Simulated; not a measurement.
Geometry relaxation, with input and output: Cu4HO5 (part 1 of 3)

System: Cu4HO5 (slab, 10 atoms in the cell).
Method: DFT PBEsol, scalar-relativistic, plane waves, PAW, no spin polarisation.

The structure derives from an entry of the Crystallography Open Database. The input holds or restrains some coordinates. It belongs to a series of runs on one base structure; here: OH put at a top Cu site.

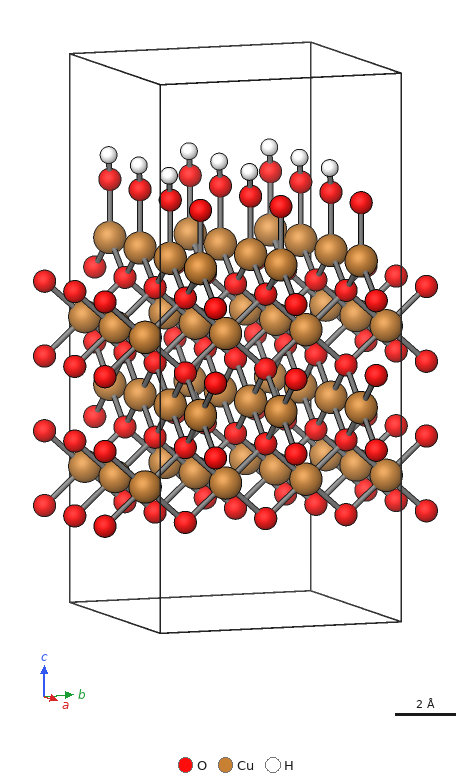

Figure 1. The structure as given in the input (ball-and-stick view of the 3 × 3 repeat of the cell, with the vacuum cut short, seen slightly off an axis; bonded neighbours outside the cell are drawn too). An atom can appear more than once, as a periodic image.

Input file
```yaml
crystal:
  lattice:
    - [2.8941129938, 0.0, 0.0]
    - [0.0116739599, 2.8940894491, 0.0]
    - [0.0, 0.0, 28.7910424567]
  atoms:
    - { symbol: O, position: [0.5000182939, 0.5000980343, 0.2952307133] }
    - { symbol: Cu, position: [0.5001163282, 0.0001163282, 0.3394460648] }
    - { symbol: O, position: [0.5002143625, 0.5001346221, 0.3836614165] }
    - { symbol: Cu, position: [0.0002326564, 0.5002326564, 0.4278767681] }
    - { symbol: O, position: [0.5002393362, 0.5003257166, 0.4720523456] }
    - { symbol: Cu, position: [0.5002992441, 0.0003277119, 0.5162961178] }
    - { symbol: O, position: [0.5003598438, 0.5003324091, 0.56048068] }
    - { symbol: Cu, position: [0.000358202, 0.5003653065, 0.6014362935] }
    - { symbol: O, position: [0.000358202, 0.5003653065, 0.6702076831] }
    - { symbol: H, position: [0.1239992075, 0.4380960492, 0.7007727452] }
basis:
  ecutwfc: 420
kpoints:
  mp_grid: { grid: [10, 10, 1] }
hamiltonian:
  xc: pbesol
scf:
  occupations: { method: gaussian, width: 0.1 }
output:
  forces: true
  eigenvalues: true
  write_density: true
  write_potential: true
  elf: true
  volumetric_format: npy
relax:
  adjacent_minimum: "off"
  f_tol: 0.03
  max_steps: 70
  constraints: [{ sites: [0, 1, 2, 3] }]
efield:
  axis: 3
  dipole_correction: true
  ramp_width: 0.04
```

Machine: 4 threads of Intel Xeon @ 2.50GHz (Skylake/Cascade Lake), 192 GiB of memory available, shared host.

Run as:
```bash
dft run input.yaml --threads 4 --pin off --max-ram 10240MiB --backend cpu --events-out ev --progress --plain --runs-dir out
```

Log
```
Engine: dft, x86_64-unknown-linux-gnu
Pseudopotentials: kind: paw
Pseudopotential: O, paw, valence charge 6, recommended cutoff 420 eV (normal), O.paw
Pseudopotential: Cu, paw, valence charge 19, recommended cutoff 420 eV (normal), Cu.paw
Pseudopotential: H, paw, valence charge 1, recommended cutoff 420 eV (normal), H.paw
Functional definition: PBEsol
  exchange = pbesol_x
  correlation = pbesol_c
Crystal: 10 atoms, lattice volume = 241.149 Å³
Basis set: ecut = 420 eV, 4689 PW (Γ), exchange–correlation on 40×40×400 points (8 copies of the dense FFT grid, shifted against one another)
Bands: 65, of which v1, the nominal top of the filled ones, is band 54 counted from 1 (53 counted from 0)
Symmetry: 1 space group operations
Space group: P1 (ITA 1), of the structure as read, at distance tolerance 6.2e-5 Å
k-points: 52 of 100 (time reversal used)
Non-local potential: O, projectors of the file, l = 0: 2, l = 1: 2, l = 2: 1
Non-local potential: Cu, projectors of the file, l = 0: 3, l = 1: 2, l = 2: 3, l = 3: 1
Non-local potential: H, projectors of the file, l = 0: 2, l = 1: 1
PAW form: soft (Blöchl's): semilocal exchange-correlation on the pseudo side does not see the compensation charge
PAW frozen core: O, regenerated for the run's functional, and the local potential with it (the file was generated under x = pbe(κ = 0.804, μ = 0.2195149727645171), c = pbe(β = 0.06672455060314922))
PAW frozen core: Cu, regenerated for the run's functional, and the local potential with it (the file was generated under x = pbe(κ = 0.804, μ = 0.2195149727645171), c = pbe(β = 0.06672455060314922))
PAW one-centre angular grid: O, 110 points (default); XC on 64 Gauss nodes
PAW one-centre angular grid: Cu, 590 points (default); XC on 64 Gauss nodes
PAW one-centre angular grid: H, 110 points (default); XC on 64 Gauss nodes
Initial density: superposition of atomic densities (neutral atoms: chi_scale 0, normalization atom), corrected by the library's trained network
Initial wavefunctions: pseudopotential atomic-orbital guess
Functional: x = pbesol(κ = 0.804, μ = 0.12345679012345678), c = pbesol(β = 0.046)
SCF iter   1: F=—  HF=-29165.820926 eV  |F-HF|=—  |Δ(HF+E_count)|=         —  Δρ=3.17e-2  dr2=1.64e1  ethr=1.77e-3  p=0.178 e·Å  D=1.34e-1 V/Å  ΔV_dip=-3.85 eV  dr2_dipole=7.44e0  V_vac-E_F(+/−)=4.39/8.24 eV  ⟨swp⟩=7.4  Hψ=14181  notcnv=0  defer=102
efield: sawtooth ramp at fractional position 0.9780 (placed from the atoms, in the widest stretch of the axis that holds none; the zero of the levels goes with the place), width 0.0400; the density the first Hamiltonian is built on has a dipole p = 0.178 e·Å; the dipole correction subtracts the counter field D = 1.34e-1 V/Å, which shifts the + side's vacuum level by -3.85 eV against the − side's; the planar-averaged density in the ramp window peaks in size at 9.6e-6 e/Å³
preconditioner: auto → LDOS  [metal: Δε(μ)=0.016 eV  Ē_g=10.441 eV  σ=0.100 eV  W_gap=0.09  n_scr=56 (ndim 8)  ℏωp=20.7 eV  f_vac=0.554  D(μ)=6.84/eV (n_scr^D=40)  β→1.0]
SCF iter   2: F=—  HF=-29165.684993 eV  |F-HF|=—  |Δ(HF+E_count)|=   1.36e-1  Δρ=2.04e-2  dr2=5.88e-1  ethr=1.77e-3  p=0.183 e·Å  D=1.37e-1 V/Å  ΔV_dip=-3.95 eV  dr2_dipole=4.43e-2  V_vac-E_F(+/−)=4.53/8.48 eV  ⟨swp⟩=2.5  Hψ=5909  notcnv=0  defer=190
SCF iter   3: F=—  HF=-29165.596357 eV  |F-HF|=—  |Δ(HF+E_count)|=   8.86e-2  Δρ=6.06e-3  dr2=1.57e-1  ethr=5.50e-4  p=0.183 e·Å  D=1.38e-1 V/Å  ΔV_dip=-3.96 eV  dr2_dipole=2.47e-3  V_vac-E_F(+/−)=4.45/8.42 eV  ⟨swp⟩=2.1  Hψ=5183  notcnv=0  defer=190
SCF iter   4: F=—  HF=-29165.611136 eV  |F-HF|=—  |Δ(HF+E_count)|=   1.48e-2  Δρ=2.25e-3  dr2=1.95e-2  ethr=1.46e-4  p=0.184 e·Å  D=1.38e-1 V/Å  ΔV_dip=-3.98 eV  dr2_dipole=9.40e-4  V_vac-E_F(+/−)=4.45/8.44 eV  ⟨swp⟩=1.7  Hψ=3922  notcnv=0  defer=204
SCF iter   5: F=—  HF=-29165.616020 eV  |F-HF|=—  |Δ(HF+E_count)|=   4.88e-3  Δρ=1.64e-3  dr2=9.85e-3  ethr=1.82e-5  p=0.185 e·Å  D=1.38e-1 V/Å  ΔV_dip=-3.99 eV  dr2_dipole=1.88e-3  V_vac-E_F(+/−)=4.46/8.44 eV  ⟨swp⟩=2.0  Hψ=4096  notcnv=0  defer=204
SCF iter   6: F=—  HF=-29165.616183 eV  |F-HF|=—  |Δ(HF+E_count)|=   1.63e-4  Δρ=7.41e-4  dr2=2.37e-3  ethr=9.21e-6  p=0.185 e·Å  D=1.39e-1 V/Å  ΔV_dip=-3.99 eV  dr2_dipole=6.03e-4  V_vac-E_F(+/−)=4.46/8.45 eV  ⟨swp⟩=2.0  Hψ=4045  notcnv=0  defer=204
SCF iter   7: F=—  HF=-29165.616257 eV  |F-HF|=—  |Δ(HF+E_count)|=   7.42e-5  Δρ=3.97e-4  dr2=4.56e-4  ethr=2.21e-6  p=0.185 e·Å  D=1.39e-1 V/Å  ΔV_dip=-3.99 eV  dr2_dipole=1.23e-5  V_vac-E_F(+/−)=4.46/8.45 eV  ⟨swp⟩=1.8  Hψ=3905  notcnv=0  defer=206
SCF iter   8: F=—  HF=-29165.616287 eV  |F-HF|=—  |Δ(HF+E_count)|=   3.00e-5  Δρ=1.12e-4  dr2=2.91e-5  ethr=4.26e-7  p=0.185 e·Å  D=1.39e-1 V/Å  ΔV_dip=-3.99 eV  dr2_dipole=8.42e-7  V_vac-E_F(+/−)=4.46/8.45 eV  ⟨swp⟩=1.7  Hψ=3337  notcnv=0  defer=206
SCF iter   9: F=-29165.616323 eV  HF=-29165.616315 eV  |F-HF|=7.94e-6  |Δ(HF+E_count)|=   2.82e-5  Δρ=2.89e-5  dr2=1.16e-6  ethr=2.10e-8  p=0.185 e·Å  D=1.39e-1 V/Å  ΔV_dip=-3.99 eV  dr2_dipole=5.28e-8  V_vac-E_F(+/−)=4.46/8.45 eV  ⟨swp⟩=23.0  Hψ=37085  notcnv=0
SCF 1 converged in 9 iterations: F = -29165.616323 eV  dr2 = 1.16e-6
  greatest PAW one-centre occupation: 1.000 electrons in one spin orbital (limit 2), on the Cu atom at site 7 (counted from 0), in its partial waves of l = 0
relax step   1: F+E_penalty+E_count = -29165.61632331 eV  Δ(F+E_penalty+E_count) = +0.000e0 eV  max|allowed force component| = 2.619e0 eV/Å  Δτ_max = 0.0000 Å  (9 SCF iters, dr2 threshold 2.25e-5 eV, accepted)
Initial density: handed on by an earlier stage of this run
Initial wavefunctions: those handed on with the density
iter 1 solved again at ethr=1.23e-4 eV; its pass at ethr=3.10e-3 eV (dr2=1.31e-1 eV) is discarded
SCF iter   1: F=—  HF=-29165.958067 eV  |F-HF|=—  |Δ(HF+E_count)|=         —  Δρ=9.24e-3  dr2=1.31e-1  ethr=1.23e-4  p=0.185 e·Å  D=1.39e-1 V/Å  ΔV_dip=-3.99 eV  dr2_dipole=2.36e-2  V_vac-E_F(+/−)=4.45/8.44 eV  ⟨swp⟩=1.8  Hψ=12067  notcnv=0  defer=200
efield: sawtooth ramp at fractional position 0.9780 (handed on by an earlier solve), width 0.0400; the density the first Hamiltonian is built on has a dipole p = 0.185 e·Å; the dipole correction subtracts the counter field D = 1.39e-1 V/Å, which shifts the + side's vacuum level by -3.99 eV against the − side's; the planar-averaged density in the ramp window peaks in size at 6.5e-6 e/Å³
preconditioner: auto → LDOS  [metal: Δε(μ)=0.026 eV  Ē_g=10.596 eV  σ=0.100 eV  W_gap=0.14  n_scr=56 (ndim 8)  ℏωp=20.7 eV  f_vac=0.556  D(μ)=7.61/eV (n_scr^D=56)  β→1.0]
SCF iter   2: F=—  HF=-29165.967905 eV  |F-HF|=—  |Δ(HF+E_count)|=   9.84e-3  Δρ=3.36e-3  dr2=3.24e-2  ethr=1.22e-4  p=0.181 e·Å  D=1.36e-1 V/Å  ΔV_dip=-3.91 eV  dr2_dipole=2.43e-3  V_vac-E_F(+/−)=4.53/8.44 eV  ⟨swp⟩=2.6  Hψ=5687  notcnv=0  defer=200
SCF iter   3: F=—  HF=-29165.969528 eV  |F-HF|=—  |Δ(HF+E_count)|=   1.62e-3  Δρ=7.42e-3  dr2=1.86e-1  ethr=3.03e-5  p=0.174 e·Å  D=1.31e-1 V/Å  ΔV_dip=-3.76 eV  dr2_dipole=4.23e-2  V_vac-E_F(+/−)=4.67/8.43 eV  ⟨swp⟩=2.0  Hψ=6324  notcnv=0  defer=206
SCF iter   4: F=—  HF=-29165.965860 eV  |F-HF|=—  |Δ(HF+E_count)|=   3.67e-3  Δρ=5.72e-3  dr2=1.04e-1  ethr=3.03e-5  p=0.173 e·Å  D=1.30e-1 V/Å  ΔV_dip=-3.75 eV  dr2_dipole=2.19e-2  V_vac-E_F(+/−)=4.68/8.43 eV  ⟨swp⟩=1.0  Hψ=3217  notcnv=0  defer=210
SCF iter   5: F=—  HF=-29165.960797 eV  |F-HF|=—  |Δ(HF+E_count)|=   5.06e-3  Δρ=1.15e-3  dr2=4.44e-3  ethr=3.03e-5  p=0.173 e·Å  D=1.30e-1 V/Å  ΔV_dip=-3.74 eV  dr2_dipole=5.60e-4  V_vac-E_F(+/−)=4.70/8.44 eV  ⟨swp⟩=2.0  Hψ=4211  notcnv=0  defer=211
SCF iter   6: F=—  HF=-29165.960904 eV  |F-HF|=—  |Δ(HF+E_count)|=   1.07e-4  Δρ=3.99e-4  dr2=3.50e-4  ethr=4.15e-6  p=0.172 e·Å  D=1.29e-1 V/Å  ΔV_dip=-3.73 eV  dr2_dipole=1.24e-5  V_vac-E_F(+/−)=4.71/8.44 eV  ⟨swp⟩=1.8  Hψ=3728  notcnv=0  defer=210
SCF iter   7: F=—  HF=-29165.960941 eV  |F-HF|=—  |Δ(HF+E_count)|=   3.66e-5  Δρ=1.42e-4  dr2=4.18e-5  ethr=9.35e-8  p=0.172 e·Å  D=1.29e-1 V/Å  ΔV_dip=-3.73 eV  dr2_dipole=1.17e-7  V_vac-E_F(+/−)=4.71/8.44 eV  ⟨swp⟩=21.2  Hψ=36750  notcnv=0
SCF iter   8: F=-29165.960965 eV  HF=-29165.960969 eV  |F-HF|=3.35e-6  |Δ(HF+E_count)|=   2.80e-5  Δρ=5.69e-5  dr2=1.10e-5  ethr=3.91e-8  p=0.173 e·Å  D=1.29e-1 V/Å  ΔV_dip=-3.73 eV  dr2_dipole=8.83e-8  V_vac-E_F(+/−)=4.71/8.44 eV  ⟨swp⟩=16.6  Hψ=34072  notcnv=0
SCF 2 converged in 8 iterations: F = -29165.960965 eV  dr2 = 1.10e-5
relax step   2: F+E_penalty+E_count = -29165.96096546 eV  Δ(F+E_penalty+E_count) = -3.446e-1 eV  max|allowed force component| = 2.069e0 eV/Å  Δτ_max = 0.1943 Å  (8 SCF iters, dr2 threshold 1.00e-4 eV, accepted)
[... from here on the SCF iterations and repeated set-up lines of each step are left out, up to the last step ...]
SCF 3 converged in 9 iterations: F = -29166.240971 eV  dr2 = 4.74e-6
relax step   3: F+E_penalty+E_count = -29166.24097098 eV  Δ(F+E_penalty+E_count) = -2.800e-1 eV  max|allowed force component| = 1.990e0 eV/Å  Δτ_max = 0.1949 Å  (9 SCF iters, dr2 threshold 1.00e-4 eV, accepted)
SCF 4 converged in 7 iterations: F = -29166.365555 eV  dr2 = 2.31e-6
relax step   4: F+E_penalty+E_count = -29166.36555455 eV  Δ(F+E_penalty+E_count) = -1.246e-1 eV  max|allowed force component| = 1.356e0 eV/Å  Δτ_max = 0.1943 Å  (7 SCF iters, dr2 threshold 1.00e-4 eV, accepted)
SCF 5 converged in 5 iterations: F = -29166.446424 eV  dr2 = 1.56e-5
relax step   5: F+E_penalty+E_count = -29166.44642400 eV  Δ(F+E_penalty+E_count) = -8.087e-2 eV  max|allowed force component| = 1.029e0 eV/Å  Δτ_max = 0.1941 Å  (5 SCF iters, dr2 threshold 1.00e-4 eV, accepted)
SCF 6 converged in 6 iterations: F = -29166.513086 eV  dr2 = 2.95e-5
relax step   6: F+E_penalty+E_count = -29166.51308618 eV  Δ(F+E_penalty+E_count) = -6.666e-2 eV  max|allowed force component| = 1.009e0 eV/Å  Δτ_max = 0.1947 Å  (6 SCF iters, dr2 threshold 1.00e-4 eV, accepted)
SCF 7 converged in 7 iterations: F = -29166.562494 eV  dr2 = 1.24e-5
relax step   7: F+E_penalty+E_count = -29166.56249385 eV  Δ(F+E_penalty+E_count) = -4.941e-2 eV  max|allowed force component| = 1.422e-1 eV/Å  Δτ_max = 0.2000 Å  (7 SCF iters, dr2 threshold 1.00e-4 eV, accepted)
SCF 8 converged in 12 iterations: F = -29166.578389 eV  dr2 = 6.74e-9
relax step   8: F+E_penalty+E_count = -29166.57838901 eV  Δ(F+E_penalty+E_count) = -1.590e-2 eV  max|allowed force component| = 1.798e-1 eV/Å  Δτ_max = 0.2000 Å  (12 SCF iters, dr2 threshold 1.26e-6 eV, accepted)
SCF 9 converged in 8 iterations: F = -29166.581391 eV  dr2 = 1.62e-7
relax step   9: F+E_penalty+E_count = -29166.58139076 eV  Δ(F+E_penalty+E_count) = -3.002e-3 eV  max|allowed force component| = 6.772e-2 eV/Å  Δτ_max = 0.0709 Å  (8 SCF iters, dr2 threshold 2.02e-6 eV, accepted)
SCF 10 converged in 11 iterations: F = -29166.582366 eV  dr2 = 7.07e-9
relax step  10: F+E_penalty+E_count = -29166.58236603 eV  Δ(F+E_penalty+E_count) = -9.753e-4 eV  max|allowed force component| = 1.595e-2 eV/Å  Δτ_max = 0.0476 Å  (11 SCF iters, accepted)
```

The PBEsol relaxation behind this (10 atoms in its input) needed 6.1 min of wall time on 4 threads of Intel Xeon Platinum 8259CL (Skylake/Cascade Lake). The machine was shared, so the time is rough. The program was a development build.
